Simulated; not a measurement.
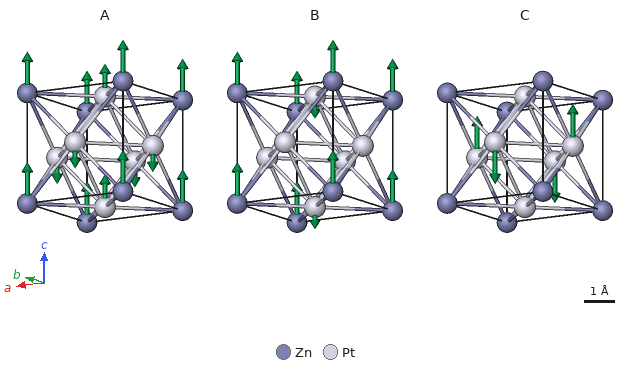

Modes of solid ZnPt3, space group Pm-3m (No. 221), at the zone centre (one member of each degenerate set). The green arrows give the relative displacements of the atoms. The picture is a ball-and-stick view of the cell of the calculation, seen from a free direction.

Level of theory: DFT PBEsol, scalar-relativistic, plane waves, PAW.

The frequencies depend somewhat on the k-mesh and the smearing.

Which are infrared-active and which Raman-active?

A is T₁u, infrared-active by symmetry (197 cm⁻¹). B is T₁u, infrared-active by symmetry (136 cm⁻¹). C is T₂u, silent by symmetry (neither infrared- nor Raman-active) (110 cm⁻¹). The crystal has a centre of inversion, so no mode is both. In a metal the free carriers screen the infrared response.

A run of the PBEsol phonon calculation behind this took 14 min of wall time on one thread of Arm Neoverse N1, with a peak memory of 2 GiB. The host was shared, and the program was a development build.
